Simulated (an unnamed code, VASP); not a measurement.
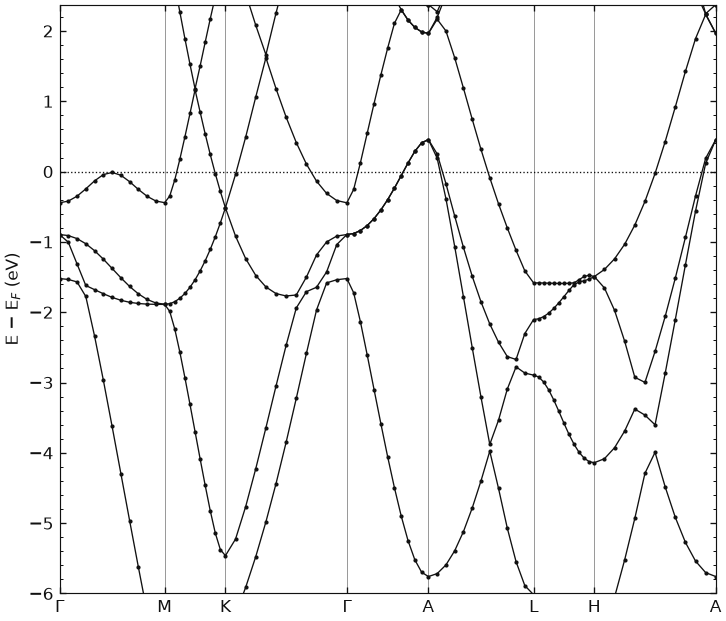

Band structure. Energies are counted from the Fermi level. The path runs straight from each named point to the next.

### Which of these calculations gave it?
A. TiSi, space group Amm2 (No. 38), 2 atoms in the primitive cell (a = 3.80 Å, b = 2.80 Å, c = 2.80 Å, α = 80.36°, β = 90.00°, γ = 90.00°); PBEsol
B. AlB2-type ScB2, space group P6/mmm, 3 atoms in the cell (a = 3.150 Å, c = 3.520 Å (hexagonal axes)); LDA
C. Se, space group P3_121, 3 atoms in the cell (a = 4.065 Å, c = 5.134 Å (hexagonal axes)); r2SCAN

B. A metal: bands cross the Fermi level along this path. A hexagonal (primitive) lattice: the path Γ–M–K–Γ–A–L–H–A runs through the special points of its Brillouin zone.

Computed with the unnamed code: LDA, all-electron LAPW, no spin polarisation, no spin-orbit coupling, 10×10×8 k mesh, Fermi-Dirac smearing of 0.05 eV.

The cell is at −10 GPa in this functional. Bands are joined in order of energy, so crossings between the computed points show as kinks or gaps.

The unnamed code was a development build.
